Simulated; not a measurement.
Cell and atoms:

```cif
data_structure
_symmetry_space_group_name_H-M 'P 1'
_symmetry_Int_Tables_number 1
_cell_length_a 2.9526
_cell_length_b 2.9526
_cell_length_c 3.8624
_cell_angle_alpha 90.000
_cell_angle_beta 90.000
_cell_angle_gamma 90.000
_cell_volume 33.67
loop_
_atom_site_label
_atom_site_type_symbol
_atom_site_fract_x
_atom_site_fract_y
_atom_site_fract_z
_atom_site_occupancy
Ta1 Ta 0.00000 0.00000 0.00000 1
Ta2 Ta 0.50000 0.50000 0.50000 1
```

Q: What would you see if this were drawn?

A: The element is tantalum. The symmetry is that of I4/mmm (No. 139), on a body-centred tetragonal lattice. The cell holds two atoms. Each Ta atom is coordinated by twelve Ta in a cuboctahedral arrangement at 2.84 to 2.95 Å. The bonds build a three-dimensional framework.

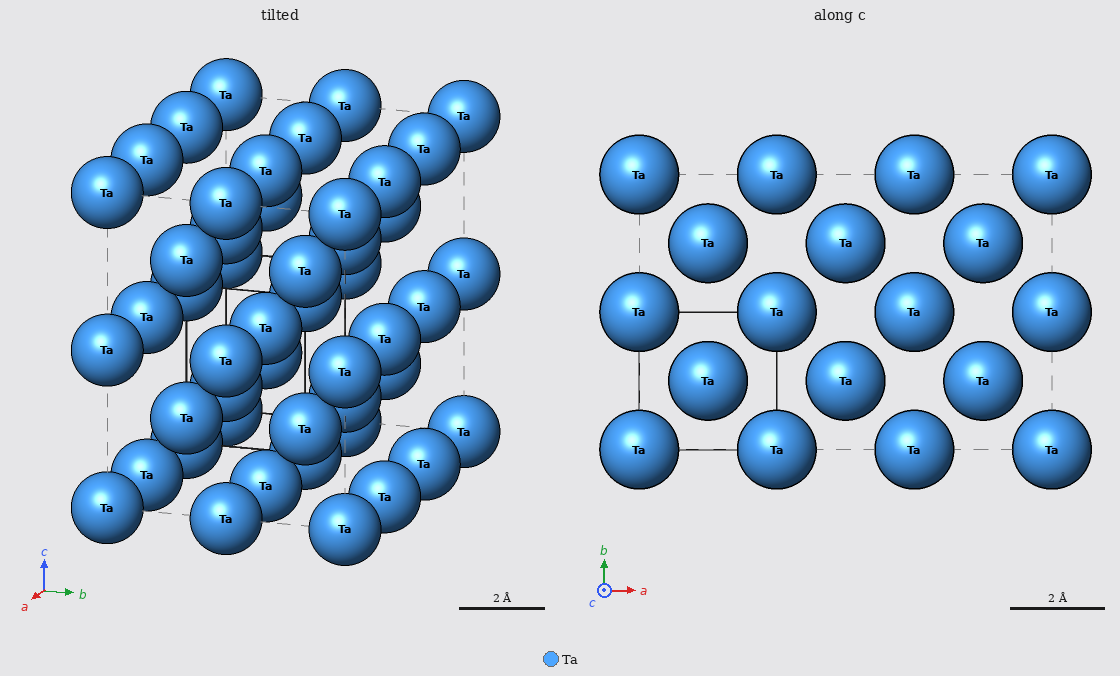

This spheres-only model is shown slightly off an axis and along the c axis. A block of 3×2×2 cells is shown, with one conventional unit cell in solid outline.

Origin of the cell: a structure as deposited in the Crystallography Open Database. The cell was then strained or its atoms displaced on purpose. A calculation with the program used it as input.

At this level of theory the run's own cell isn't at rest (compressed, at 17 GPa), so its distances can differ from those at equilibrium, the more so the softer the solid.

The PBEsol single point behind this needed 24 s of wall time on one thread of Intel Xeon at 2.5 GHz (Skylake/Cascade Lake), with a peak memory of 0.5 GiB. Command: `dft run input.yaml --threads 1 --pin off --max-ram 2560MiB --backend cpu --events-out ev --progress --plain --runs-dir out`. The host was shared, and the program was a development build.
